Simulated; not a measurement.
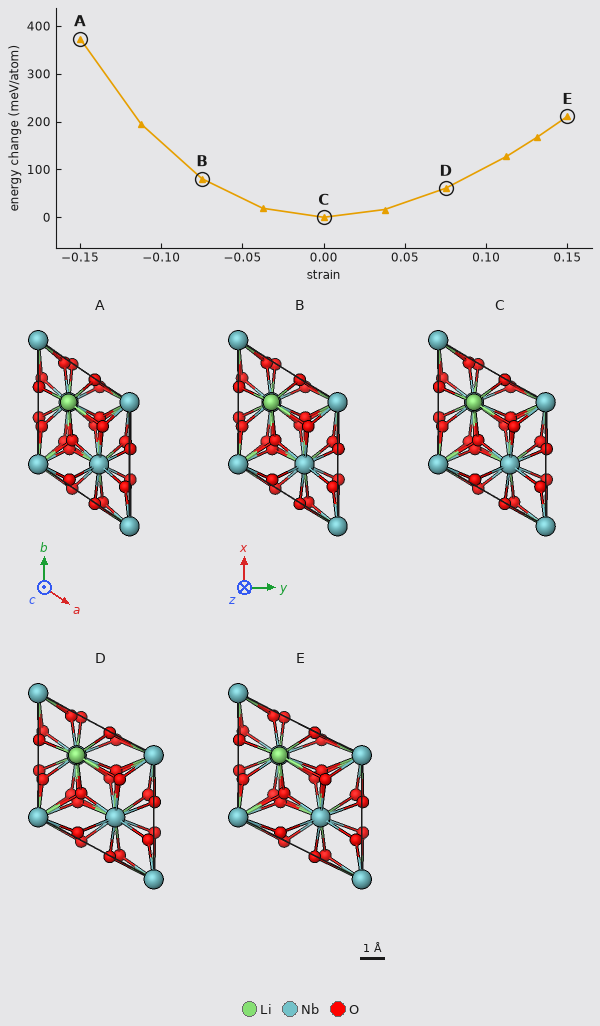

A crystal of LiNbO₃ (R3c): the cell is strained along y alone, with the atoms kept at their fractional coordinates. x, y and z are the Cartesian axes of the input. The lettered frames are marked on the plot. The picture is a ball-and-stick view of the conventional cell (3 times the calculation's cell), repeated 1 × 1 × 1 with one cell outlined, seen along the c axis. Lengths and directions refer to the drawn axes.

The calculation used DFT PBE, scalar-relativistic, plane waves, PAW. Settings: plane-wave cutoff 420 eV; k-point mesh 6 × 6 × 6; occupations gaussian; smearing width 0.05 eV; no spin polarisation. Energies (free energies at the smearing named) are counted from the relaxed crystal.

Describe the profile.

The lowest computed point lies at the strain 0.00 (0 meV/atom). The distortion takes the space group from R3c to Cc. At the strain −0.15 the cell of the drawing goes a 5.190 → 4.618 Å, γ 120.0° → 124.2°.

Timing: 10 of the runs behind this (PBE single point; inputs of 10 atoms) took 14 to 40 s of wall time each (median 29 s), on 2 threads of Intel Xeon at 2.5 GHz (Skylake/Cascade Lake). The hosts were shared with other jobs. The program was a development build.
